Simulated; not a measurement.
# MgB₂: what the fields show

Input file:

```
crystal:
  lattice:
    - [3.0850007055, 0.0462750106, 0.0462750106]
    - [-1.5024250181, 2.6485514764, 0.0169378294]
    - [0.052845, 0.052845, 3.523]
  atoms:
    - { symbol: Mg, position: [0.0, 0.0, 0.0] }
    - { symbol: B, position: [0.3333333333, 0.6666666667, 0.5] }
    - { symbol: B, position: [0.6666666667, 0.3333333333, 0.5] }
kpoints:
  mp_grid: { grid: [12, 12, 9] }
scf:
  occupations: { method: fermi_dirac, width: 0.05 }
hamiltonian:
  xc: lda
  pseudopotentials: { kind: paw }
output:
  forces: true
  stress: true
  eigenvalues: true
  efg: { contact_densities: true }
  write_density: true
  write_potential: true
  elf: true
  volumetric_format: npy
```

Launched as:

```sh
dft run input.yaml --threads 1 --pin off --max-ram 6144MiB --backend cpu --events-out ev --progress --plain --runs-dir out
```

Below, planes, directions and counts refer to the conventional cell (a = 3.05 Å, b = 3.09 Å, c = 3.52 Å, α = 91.73°, β = 90.64°, γ = 118.70°).

Space group P-1; changed on purpose from its base cell (equal xy, yz and zx shear strains of +3 %, PAW files); computed pressure about −7 GPa in this cell.

Method: DFT, LDA, PAW with the program's default frozen-core files, scalar-relativistic.

The density is the valence pseudo-density of a PAW calculation; it isn't the true density close to the nuclei.

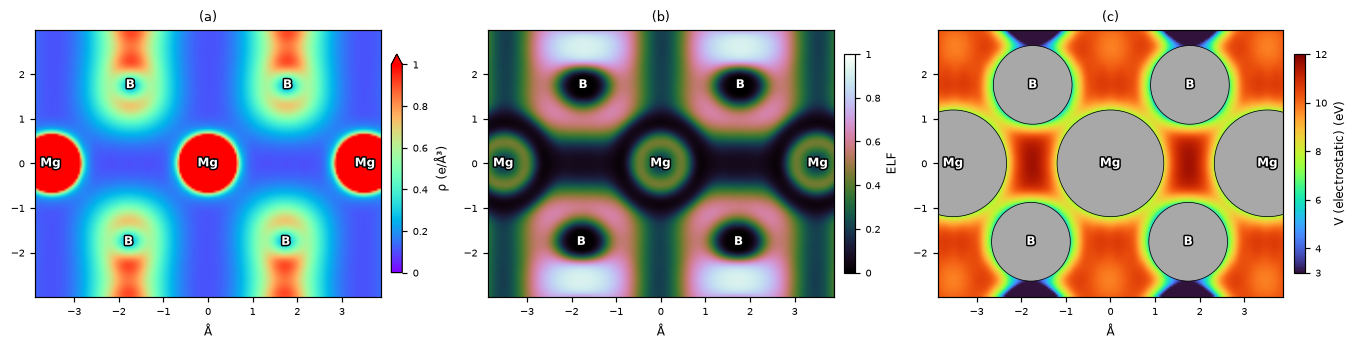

Figure 1. (a) valence charge density (pseudo); (b) ELF; (c) electrostatic potential energy of an electron on the (110) plane of the conventional cell. Grey discs cover the atomic cores in the potential map.

> What does the map show?

- The plane passes through Mg and B nuclei.
- Mg–B (2.47 Å): ρ is about 0.22 e/Å³ halfway; the ELF peaks at about 0.65 in the valence shell of B, 0.9 Å from its nucleus, and is about 0.40 at the midpoint.
- Between the atoms the lowest density in this plane is 0.1 e/Å³.
- Outside the cores the potential energy rises away from the atoms and is highest about 1.7 Å from the nearest atoms; its zero is arbitrary.

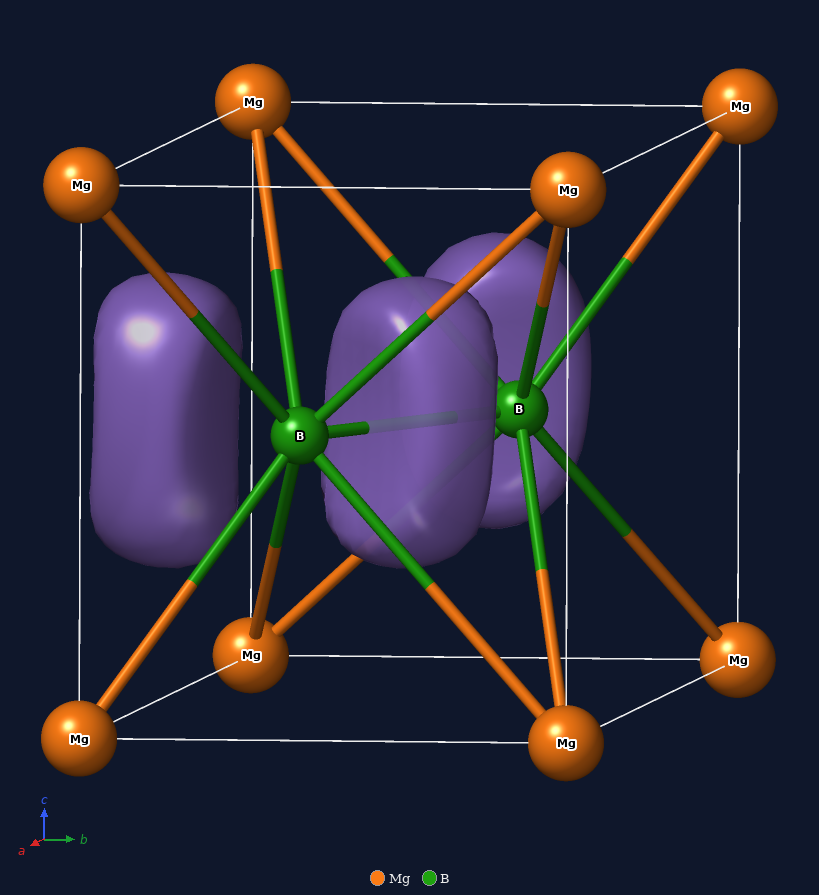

Figure 2. Isosurface of the ELF at 0.7 (purple), seen slightly off an axis. Only the valence region is drawn (cores and ρ < 0.01 e/Å³ removed). Sticks mark near contacts.

> Where are the electrons localised?

The surface consists of three regions between bonded B–B atoms, counted in one cell of 3 atoms. Regions shared between cells count once.


B–B (1.76 Å): the ELF peaks at about 0.90 between the atoms.

> Metal or insulator at this level of theory?

It has no gap at the Fermi level at this level of theory.

Timing: the run behind this (3 atoms in its input) took 10 s (wall time) on one thread of Intel Xeon Platinum 8488C (Sapphire Rapids), with a peak memory of 0.53 GiB. The host was shared with other jobs. The program was a development build.
